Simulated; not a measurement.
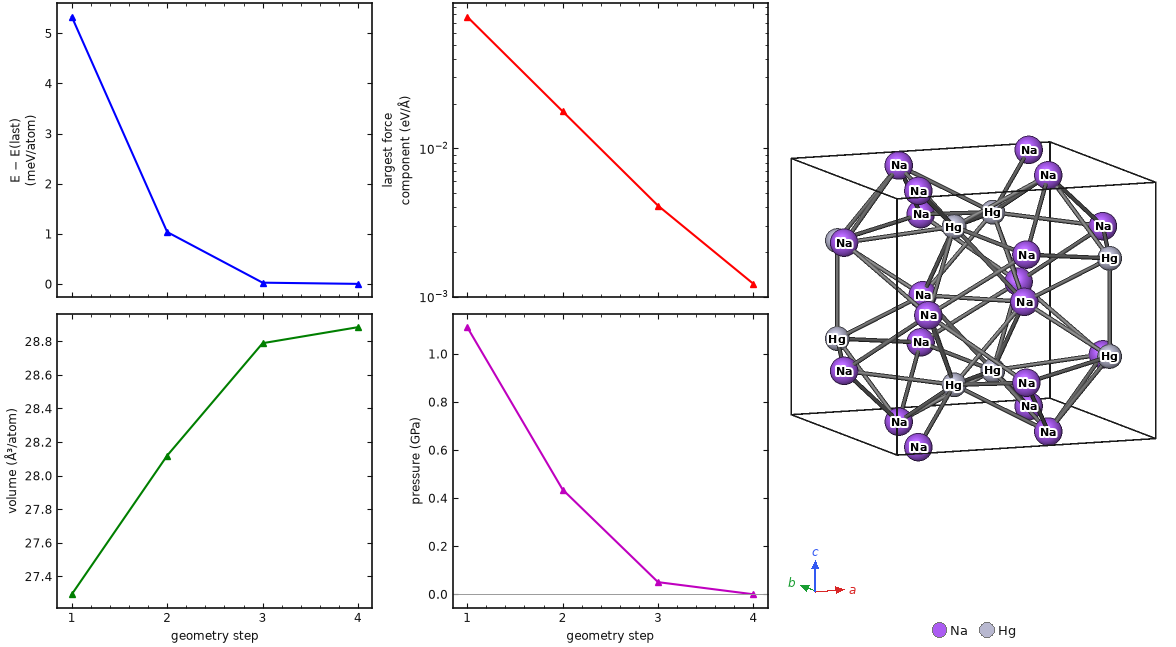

Beside the plot: the structure at the start.

History of a geometry optimisation. Na3Hg2 (P4_2/mnm, 20 atoms in the cell); the program, DFT PBE, scalar-relativistic, plane waves, PAW; cutoff 420 eV, 6×6×6 k-mesh, Gaussian smearing of 0.1 eV. Atoms and cell relax. A closing SCF on a freshly chosen basis isn't drawn.

The optimisation met its thresholds at geometry 4, counting the start as the first. The energy fell by about 5.3 meV/atom from the first step to the last. The largest force component goes from about 0.077 eV/Å at the start to 1.2 × 10⁻³ eV/Å at the end. The volume grows from 27.3 to 28.9 Å³ per atom (+6 %), as the pressure goes from 1.1 GPa to about 0 GPa.

Time and hardware: the PBE cell relaxation behind this needed 12 min (wall time) on one thread of Intel Xeon Platinum 8488C (Sapphire Rapids). Shared host; development build.
